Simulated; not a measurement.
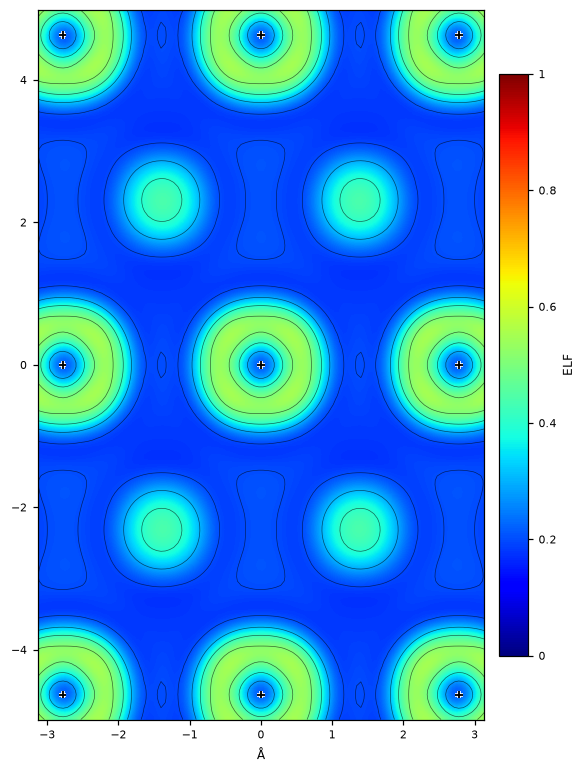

The electron localisation function on a plane through atoms (crosses mark nuclei in the plane).

Level of theory: Kohn-Sham DFT of a periodic cell, PBE, built-in PAW.

Candidates:
A. InAs, a = 5.75 Å, b = 5.75 Å, c = 5.75 Å, α = 90.00°, β = 90.00°, γ = 90.00°. Space group Fm-3m; a cell that goes back to a database of computed crystals (as listed there, or changed since), not necessarily the ambient phase.
B. Pd, a = 2.78 Å, b = 2.78 Å, c = 4.63 Å, α = 90.00°, β = 90.00°, γ = 120.00°. Space group P6₃/mmc; a cell that goes back to a database of computed crystals (as listed there, or changed since), not necessarily the ambient phase.
C. InP, a = 5.54 Å, b = 5.54 Å, c = 5.54 Å, α = 90.00°, β = 90.00°, γ = 90.00°. Space group Fm-3m; a cell that goes back to a database of computed crystals (as listed there, or changed since), not necessarily the ambient phase.

### Which system is this?

Candidate B: Pd on the (100) plane of the conventional cell, which holds Pd. Pd–Pd (2.78 Å): the ELF is about 0.20 at the midpoint: no shared electron pair shows on this line.

Wall times with 2 atoms in the input: PBE single point (2 runs), 0.86 to 1.1 s each; PBE band structure, 2.3 s. They ran on 2 threads of Arm Neoverse V2. Each time covers all that its run computed. The hosts were shared, so the times are rough. The program was a development build.
